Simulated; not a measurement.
## Band-structure calculation, with input and output: MgIn2Se4 (part 2 of 2)

The same run, continued: MgIn2Se4 (7 atoms in the cell); DFT, PBE0, plane waves, PAW, no spin polarisation; cutoff 420 eV, 4×4×4 k-mesh, fixed occupations. The structure derives from a Materials Project entry. The geometry comes from this level: r2scan-rvv10.

Geometry of the input (Å; fractional positions):
```
2.0338  1.1742  13.2602
-2.0338  1.1742  13.2602
0.0000  -2.3484  13.2602
Mg 0.0000  0.0000  0.0000
In 0.7634  0.7634  0.7634
In 0.2366  0.2366  0.2366
Se 0.8727  0.8727  0.8727
Se 0.7006  0.7006  0.7006
Se 0.1273  0.1273  0.1273
Se 0.2994  0.2994  0.2994
```

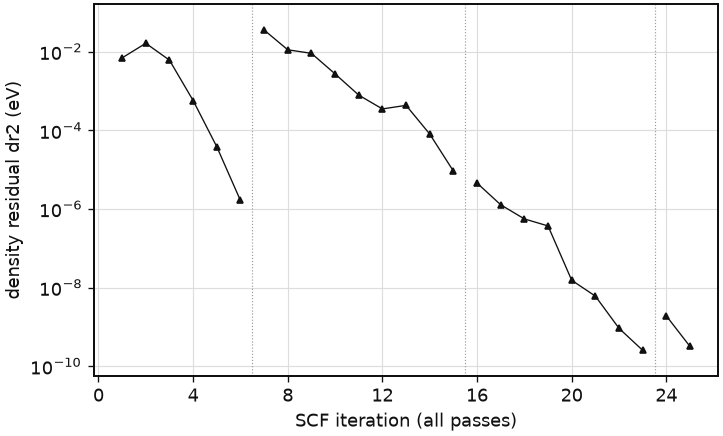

Figure 1. Convergence of the self-consistent field: density residual dr2 against the SCF iteration. The run starts with a semilocal functional; after that each stretch between dotted lines is one SCF of the hybrid functional between two exact rebuilds of the exchange operator by the outer loop. Early passes are stopped at a loose threshold. The passes take 6, 9, 8 and 2 iterations.

```
hybrid outer 3: dexx = +1.218e-9 eV, tail = 9.32e-10 eV, Δε = 3.74e-5 eV (about 7.23e-6 eV left of the loop's levels), ΔF = 2.78e-4 eV/Å (tail 2.15e-4)
NSCF: frozen V_eff on 9 k-points
hybrid SCF converged: 3 outer / 19 inner (+6 warm-up), last move |dexx| = 1.22e-9 eV, tail = 9.32e-10 eV
Stability not checked: this state was not tested for a lower state beside it, because the functional holds exact exchange (a hybrid, or Hartree-Fock), whose exchange loop this test does not read (fock_operator; see scf.lower_state_search)
Free energy (F): -35014.063863 eV
Frozen-core exchange: fock
Harris-Foulkes:  -35014.063863 eV  (|F-HF|=2.91e-11)
Internal energy: -35014.063863 eV  (E = F + TS)
E sigma→0 (E₀):  -35014.063863 eV
Fermi energy:    5.714568 eV
--- Per-component energies (eV) ---
  E_band       = -2373.636243
  E_kinetic    = 1036.598585
  E_local      = -14880.719800  (includes V_loc(G=0)·N_el)
  E_nonlocal   = -1554.747168
  E_hartree    = 6868.840647
  E_xc         = -673.623450
  E_vxc        = -485.249612  (∫ρ·V_xc dr)
  E_exx        = -431.061382  (= α·E_x^exact, valence–valence)
  E_paw        = -16030.160765  (= ΣΔE_a)
  E_vpaw       = 634.926285  (= ΣTr[D̂ρ^β])
  E_aug_tail   = -0.002361  (compensation charges beyond the density's cutoff)
  E_ewald      = -9345.817989
  E_core_change = -3.370180  (= ΣΔE_core)
  E_smearing   = -0.000000  (= −TS)
  E_closure    = 0.000000  (closes the sum)
  Σ components = -35014.063863   (vs F -35014.063863, Δ=0.00e0)
--- Forces (eV/Å), atoms counted from 1 ---
  atom   1  Mg    -0.00000000    -0.00000000    -0.00000000
  atom   2  In    -0.00000000     0.00000000     0.00264708
  atom   3  In     0.00000000    -0.00000000    -0.00264708
  atom   4  Se     0.00000000    -0.00000000     0.11218503
  atom   5  Se    -0.00000000    -0.00000000     0.02074341
  atom   6  Se    -0.00000000     0.00000000    -0.11218503
  atom   7  Se    -0.00000000     0.00000000    -0.02074341
  max |Σ_I F_I| component: 1.04e-17 eV/Å
--- Stress (GPa, compression-positive) ---
        0.837700       0.000000      -0.000000
        0.000000       0.837700       0.000000
       -0.000000      -0.000000       0.295868
  P = ⅓ Tr σ = 0.6571 GPa (6.571 kbar)
--- Band table (eV; the first three rows and the last of 13) ---
  k-point 0: bands = ["-74.2179", "-45.3612", "-45.3612", "-45.3612", "-45.3612", "-45.3233", "-45.3233", "-45.3232", "-45.3232", "-45.3087", "-45.3086", "-44.2730", "-44.2730", "-44.2266", "-44.2266", "-44.2260", "-44.2260", "-44.1004", "-44.1004", "-44.1003", "-44.1003", "-39.1176", "-39.1176", "-39.1094", "-10.6636", "-10.6522", "-10.5338", "-10.5338", "-10.5335", "-10.5335", "-10.4027", "-10.4027", "-10.4026", "-10.4026", "-8.9148", "-8.6349", "-7.7563", "-6.8359", "-0.2282", "1.0424", "2.8210", "4.2396", "4.2396", "4.4392", "4.4392", "5.1315", "5.1602", "5.1602", "5.7146", "5.7146", "7.6774", "8.9860", "10.8827", "11.7895", "12.3003"]
  k-point 1: bands = ["-74.2179", "-45.3612", "-45.3612", "-45.3612", "-45.3611", "-45.3233", "-45.3233", "-45.3232", "-45.3232", "-45.3087", "-45.3087", "-44.2730", "-44.2729", "-44.2267", "-44.2266", "-44.2260", "-44.2260", "-44.1004", "-44.1004", "-44.1003", "-44.1003", "-39.1186", "-39.1179", "-39.1093", "-10.7168", "-10.7116", "-10.5908", "-10.5815", "-10.5066", "-10.5062", "-10.4235", "-10.4228", "-10.3992", "-10.3991", "-8.3406", "-8.1125", "-7.4345", "-6.7323", "0.0132", "0.4429", "2.1471", "2.5250", "2.7608", "3.6160", "3.8286", "3.9261", "4.4625", "4.6295", "4.6640", "5.6305", "9.3521", "9.7248", "10.7017", "11.2296", "12.2912"]
  k-point 2: bands = ["-74.2179", "-45.3611", "-45.3611", "-45.3611", "-45.3611", "-45.3233", "-45.3232", "-45.3232", "-45.3232", "-45.3087", "-45.3087", "-44.2729", "-44.2729", "-44.2268", "-44.2264", "-44.2261", "-44.2259", "-44.1003", "-44.1003", "-44.1002", "-44.1002", "-39.1197", "-39.1182", "-39.1092", "-10.8074", "-10.8042", "-10.5796", "-10.5781", "-10.4866", "-10.4861", "-10.4360", "-10.4355", "-10.3878", "-10.3877", "-7.6177", "-7.5175", "-7.0139", "-6.7514", "-0.7368", "-0.5572", "1.6448", "1.8201", "2.3602", "3.1179", "3.3037", "3.3240", "3.9195", "4.2389", "4.3106", "5.4347", "8.8225", "9.3751", "9.9598", "10.6840", "11.7380"]
  k-point 12: bands = ["-74.2179", "-45.3612", "-45.3612", "-45.3612", "-45.3612", "-45.3233", "-45.3233", "-45.3232", "-45.3232", "-45.3087", "-45.3086", "-44.2730", "-44.2730", "-44.2266", "-44.2266", "-44.2260", "-44.2260", "-44.1004", "-44.1004", "-44.1003", "-44.1003", "-39.1176", "-39.1176", "-39.1094", "-10.6644", "-10.6514", "-10.5338", "-10.5338", "-10.5335", "-10.5335", "-10.4026", "-10.4026", "-10.4026", "-10.4026", "-8.8880", "-8.6810", "-7.7153", "-6.8613", "0.0639", "0.5029", "3.6495", "4.2540", "4.2540", "4.2686", "4.4166", "4.4166", "5.1757", "5.1757", "5.7073", "5.7073", "8.2817", "8.7972", "10.6511", "11.7408", "12.2772"]
```

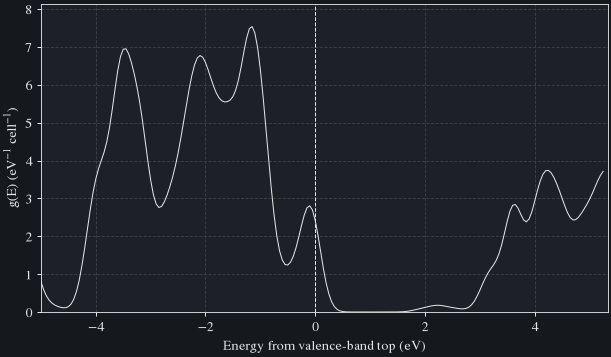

Figure 2. Density of states (the curve is built from the levels of the k mesh with Gaussians 0.4 eV wide, which also blur the band edges), with energies from the valence-band top. There is a gap of 1.96 eV on the k-point mesh. Small ripples come from the finite k-point mesh.

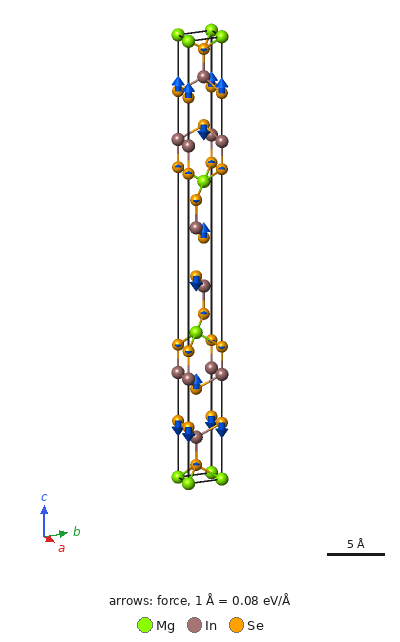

Figure 3. Forces on the atoms as blue arrows (ball-and-stick view of the cell 3 times as large as that of the calculation, set on its symmetry axes, seen slightly off an axis); the smallest are left out. The largest act on Se4, Se6 (0.11 eV/Å). Atoms are counted from 1 in the order of the input and aren't labelled in the picture. The geometry is not a stationary point of this energy.

### Summary

- outcome: converged
- space group (tolerance 0.01 Å): R-3m (166)
- electrons treated: 100
- free energy: −35014.0639 eV
- Fermi energy: 5.715 eV
- gap on the k-point mesh: 1.96 eV
- pressure: 0.66 GPa
- largest force (length of the vector): 0.112 eV/Å
- wall time: 3.5 min (CPU time 13 min)
- peak memory: 4.2 GiB

### Notes

The program warns: the exchange loop's threshold is looser than advised for the stress; the SCF threshold is looser than advised for the printed stress.

Hardware used: 4 threads of Arm Neoverse V2. The host was shared, and the program was a development build.
